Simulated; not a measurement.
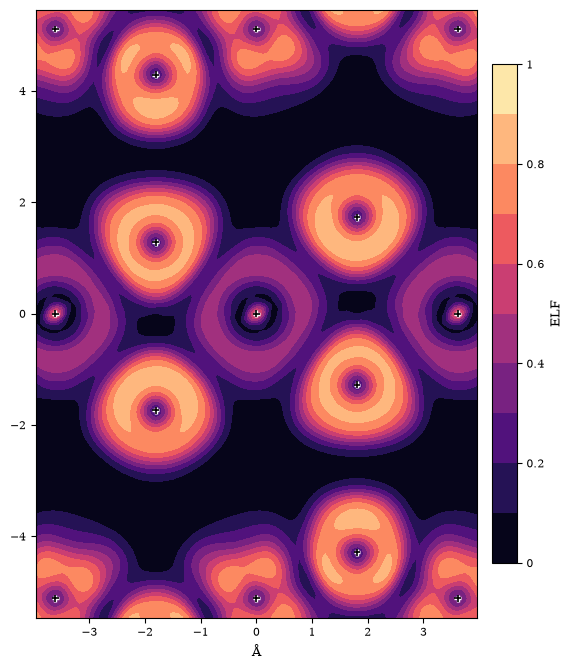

The electron localisation function on a plane through atoms (crosses mark nuclei in the plane).

These are results of an electronic-structure code, DFT LDA, scalar-relativistic, plane waves, PAW, not measurements.

Candidates:
A. CsCu2I3, a = 9.93 Å, b = 12.67 Å, c = 5.95 Å, α = 90.00°, β = 90.00°, γ = 90.00°. Space group Cmcm; computed without spin polarisation.
B. Bi2Ir2O7, a = 7.23 Å, b = 7.23 Å, c = 7.23 Å, α = 60.00°, β = 60.00°, γ = 60.00°. Space group Fd-3m; a structure from a database of computed crystals, not necessarily the ambient phase; computed without spin polarisation.

Q: Which candidate gave the map?

A: Candidate B: Bi2Ir2O7 on the (101̄) plane of the calculation cell, which holds Bi, Ir and O. Ir–O (1.99 Å): the ELF peaks at about 0.85 in the valence shell of O, 0.6 Å from its nucleus, and is about 0.20 at the midpoint; no localised pair shows between them. Bi–O (2.21 Å): the ELF peaks at about 0.80 in the valence shell of O, 0.6 Å from its nucleus, and drops to about 0.20 between the two atoms: no shared electron pair shows on this line.

Cost: of two timed runs behind this (LDA cell relaxation; inputs of 12 to 22 atoms), the shorter took 47 s of wall time and the longer 61 s, on 8 threads of Intel Xeon at 2.5 GHz (Skylake/Cascade Lake). The hosts were shared, and the program was a development build.
